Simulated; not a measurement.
## Mending a single-point calculation on TiNi

System: TiNi (4 atoms in the cell).
Method of run A: DFT, PBEsol, plane waves, PAW.

The structure derives from an entry of the Crystallography Open Database. Text and figures count atoms from 1; the logs count them from 0 in places.

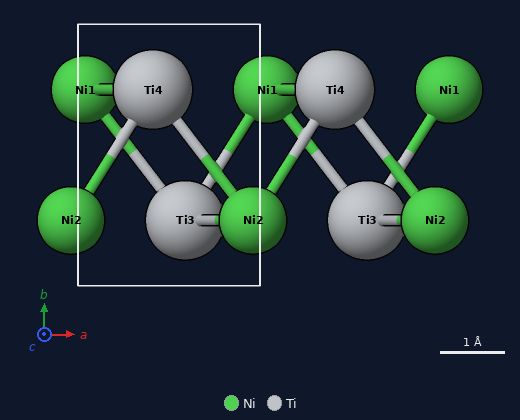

**Figure 1.** The input geometry (ball-and-stick view of the cell of the calculation, repeated 2 × 1 × 1, along the c axis; atoms are numbered from 1 in the order of the input). An atom can appear more than once, as a periodic image.

The input, run A:
```yaml
crystal:
  lattice:
    - [2.8837, 0.0, 0.0]
    - [0.0, 4.1062, 0.0]
    - [-0.6445746915, 0.0, 4.6226773873]
  atoms:
    - { symbol: Ni, position: [0.0387, 0.75, 0.1748] }
    - { symbol: Ni, position: [0.9613, 0.25, 0.8252] }
    - { symbol: Ti, position: [0.5887, 0.25, 0.2816] }
    - { symbol: Ti, position: [0.4113, 0.75, 0.7184] }
hamiltonian:
  xc: pbesol
  pseudopotentials: { kind: paw }
kpoints:
  mp_grid: { grid: [9, 7, 6] }
scf:
  max_iter: 80
output:
  forces: true
  stress: true
  eigenvalues: true
```

Command:
```bash
dft run input.yaml --threads 2 --pin off --max-ram 5632MiB --backend cpu --events-out ev --progress --plain --runs-dir out
```

Hardware: 2 threads of Intel Xeon @ 2.50GHz (Skylake/Cascade Lake), 189 GiB of memory available, shared host.

Output (run A):
```
Error: YAML parse error: `scf.occupations.method` is required: fixed only where the cell keeps a band gap throughout the run, explicit beside scf.occupations.values (under evaluate: without them), else a smearing such as fermi_dirac (scf.occupations.width is optional; its entry in the input reference gives the default)
```

What went wrong, and how is the input to be mended?

Answer. This input holds a deliberate fault: no occupation method (`scf.occupations`). The program refused the input: “YAML parse error: `scf.occupations.method` is required: fixed only where the cell keeps a band gap throughout the run, explicit beside scf.occupations.values (under evaluate: without them), else a smearing such as fermi_dirac (scf.occupations.width is optional; its entry in the input reference gives the default)”

A run of the same system that converges differs from this input as follows (lines with − go, lines with + come):
```diff
-  max_iter: 80
+  occupations: { method: fermi_dirac, width: 0.05 }
```

Output, shortened to warnings, some set-up lines, iterations and results (run B):
```
Basis set: ecut = 420 eV, 1059 PW (Γ), exchange–correlation on 40×60×64 points (8 copies of the dense FFT grid, shifted against one another)
Symmetry: 4 space group operations
k-points: 112 of 378
Initial density: superposition of atomic densities (neutral atoms: chi_scale 0, normalization atom), corrected by the library's trained network
[...]
SCF iter   1: F=—  HF=-16559.390207 eV  |F-HF|=—  |Δ(HF+E_count)|=         —  Δρ=1.96e-2  dr2=1.19e-1  ethr=1.77e-3  ⟨swp⟩=3.7  Hψ=12300  notcnv=0
SCF iter   2: F=—  HF=-16559.368237 eV  |F-HF|=—  |Δ(HF+E_count)|=   2.20e-2  Δρ=3.84e-3  dr2=7.54e-3  ethr=1.98e-4  ⟨swp⟩=2.0  Hψ=6895  notcnv=0
SCF iter   3: F=—  HF=-16559.366682 eV  |F-HF|=—  |Δ(HF+E_count)|=   1.55e-3  Δρ=1.81e-3  dr2=1.99e-3  ethr=1.26e-5  ⟨swp⟩=1.6  Hψ=4837  notcnv=0
SCF iter   4: F=—  HF=-16559.366278 eV  |F-HF|=—  |Δ(HF+E_count)|=   4.04e-4  Δρ=4.58e-4  dr2=1.71e-4  ethr=3.32e-6  ⟨swp⟩=2.0  Hψ=5635  notcnv=0
SCF iter   5: F=—  HF=-16559.366256 eV  |F-HF|=—  |Δ(HF+E_count)|=   2.13e-5  Δρ=2.33e-4  dr2=2.86e-5  ethr=2.84e-7  ⟨swp⟩=2.1  Hψ=6367  notcnv=0
SCF iter   6: F=—  HF=-16559.366257 eV  |F-HF|=—  |Δ(HF+E_count)|=   9.27e-7  Δρ=6.60e-5  dr2=1.52e-6  ethr=4.77e-8  ⟨swp⟩=2.0  Hψ=5677  notcnv=0
SCF iter   7: F=-16559.366257 eV  HF=-16559.366257 eV  |F-HF|=5.24e-8  |Δ(HF+E_count)|=   2.75e-8  Δρ=9.96e-6  dr2=6.25e-8  ethr=1.67e-10  ⟨swp⟩=3.8  Hψ=16461  notcnv=0
SCF 1 converged in 7 iterations: F = -16559.366257 eV  dr2 = 6.25e-8
SCF converged after 7 iterations
Free energy (F): -16559.366257 eV
Harris-Foulkes:  -16559.366257 eV  (|F-HF|=5.24e-8)
Internal energy: -16559.338959 eV  (E = F + TS)
E sigma→0 (E₀):  -16559.352608 eV
Entropy (-TS):   -0.027298 eV (-6.825 meV/atom)
Fermi energy:    15.715998 eV
--- Per-component energies (eV) ---
  E_band       = -928.571754
  E_kinetic    = 1111.312197
  E_local      = -9482.237980  (includes V_loc(G=0)·N_el)
  E_nonlocal   = 1283.559405
  E_hartree    = 4001.262546
  E_xc         = -364.164740
  E_vxc        = -464.059260  (∫ρ·V_xc dr)
  E_paw        = -5229.929852  (= ΣΔE_a)
  E_vpaw       = -1379.667171  (= ΣTr[D̂ρ^β])
  E_aug_tail   = 0.001184  (compensation charges beyond the density's cutoff)
  E_ewald      = -7879.815065
  E_core_change = 0.673346  (= ΣΔE_core)
  E_smearing   = -0.027298  (= −TS)
  E_closure    = 0.000000  (closes the sum)
  Σ components = -16559.366257   (vs F -16559.366257, Δ=0.00e0)
--- Forces (eV/Å), atoms counted from 1 ---
  atom   1  Ni     0.07756344     0.00000000    -0.12078839
  atom   2  Ni    -0.07756344     0.00000000     0.12078839
  atom   3  Ti    -0.04905110     0.00000000    -0.01381970
  atom   4  Ti     0.04905110     0.00000000     0.01381970
  max |Σ_I F_I| component: 1.39e-17 eV/Å
--- Stress (GPa, compression-positive) ---
       -4.344844       0.000000      -0.757480
        0.000000      -7.175165       0.000000
       -0.757479       0.000000      -5.937516
  P = ⅓ Tr σ = -5.8192 GPa (-58.192 kbar)
```

The two runs side by side:

```tsv
quantity	run A	run B
outcome	refused	converged
free energy per atom (eV)	–	−4139.8416
gap on the mesh (eV)	–	0.00
pressure (GPa)	–	−5.82
volume per atom (Å³)	–	13.68
largest force (eV/Å)	–	0.144
SCF iterations	–	7
irreducible k-points	–	112
plane waves at Γ	–	1059
```

Notes on run B: The run has no spin polarisation, so a magnetic state may lie lower. The cell is under a tension of 5.8 GPa at this level, so it is not at its equilibrium volume.
